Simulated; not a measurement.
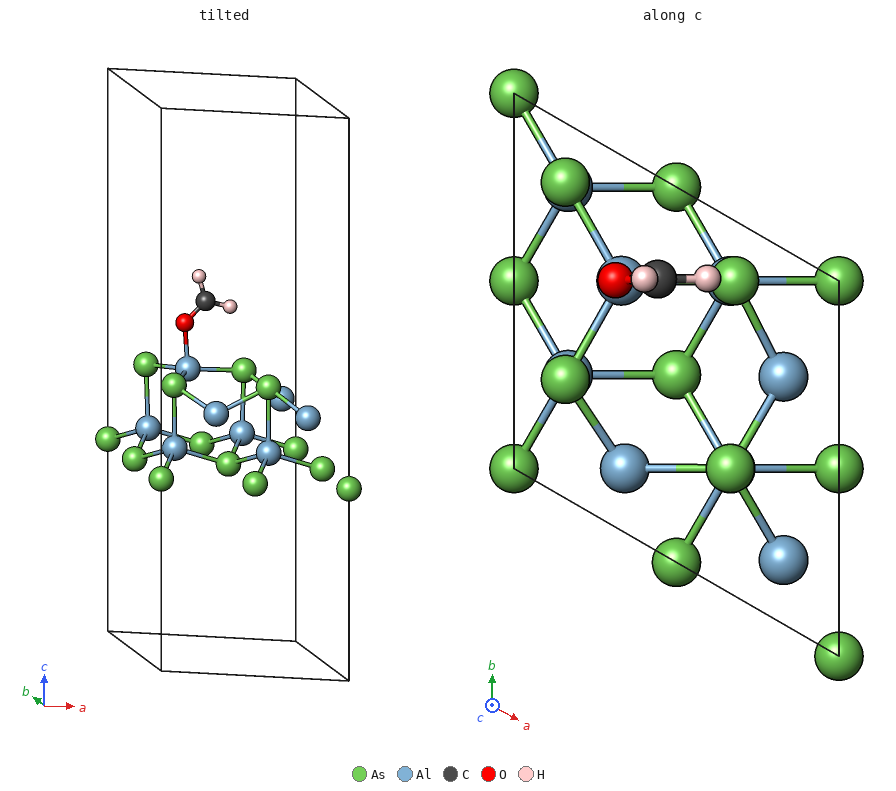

Ball-and-stick representation of a periodic structure, projected slightly off an axis and along the c axis. The edges of the simulation cell are marked. Cell: a = 8.010 Å, b = 8.010 Å, c = 23.849 Å, α = 90.00°, β = 90.00°, γ = 120.00°.

- Composition: Al8As8H2CO.
- Cell content 8 Al, 8 As, 2 H, 1 C, 1 O; Z = 1.
- Each C atom is coordinated by two H and one O in a distorted trigonal planar arrangement (about 1.1 Å to H, 1.2 Å to O). Around each O lies one Al and one C in a bent arrangement (about 2.0 Å to Al, 1.2 Å to C). H is linked to one C at about 1.1 Å.
- The contacts within bonding distance build Al8As8H2CO layers parallel to (001).

It goes back to a structure based on an entry of the Crystallography Open Database, from which, or from its relaxed cell, a slab was cut and an adsorbate added. Earlier steps of the study may have refined or changed the cell and positions. It was run through an electronic-structure code as a DFT input.

The PBE+D3(BJ) single point behind this (20 atoms in its input) needed 33 s (wall time) on 4 threads of AMD EPYC (Zen 3), with a peak memory of 2.9 GiB. The host was shared with other jobs. The program was a development build.
